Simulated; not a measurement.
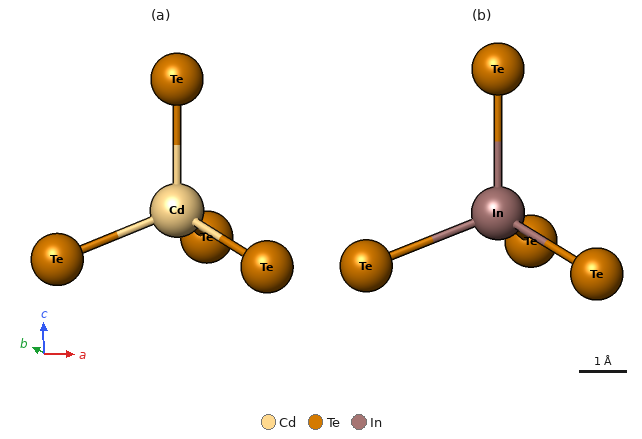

Left: perfect CdTe. Right: the same region with one point defect, after relaxing the atoms in a supercell of 48 sites. Style: ball-and-stick. Shown: the atoms within 3.3 Å of one point, slightly off an axis.

The calculation used DFT PBE, scalar-relativistic, plane waves, PAW. Set-up: plane-wave cutoff 420 eV; k-point mesh 2 × 2 × 2; occupations gaussian; smearing width 0.01 eV; mesh shifted by (0.5, 0.5, 0.5); no spin polarisation. The cell is small and the k-mesh coarse, so the numbers are rough. A uniform background neutralises the charged cell. The axes drawn are those of the host's conventional cell.

Question: What kind of defect was made?

Answer: A cadmium atom is replaced by indium.

The charge state of the cell is −1.

Question: What does the relaxation do around it?

Answer: In the host the Cd atom has 4 Te at 2.87 Å; the In atom ends with 4 Te at 3.14 to 3.15 Å. Of the host's atoms, a tellurium atom moves furthest from its site, by 0.30 Å. The In atom itself moves about 0.05 Å from where it was put, the exact value depending on how a shift of the host is counted.

Wall times with 48 atoms in the input, where recorded: PBE single point, 2.2 min on 4 threads of Intel Xeon at 2.5 GHz (Skylake/Cascade Lake); PBE relaxation, 5.4 min on 4 threads of Intel Xeon Platinum 8488C (Sapphire Rapids). Each time covers all that its run computed. The machines were shared, and the program was a development build.
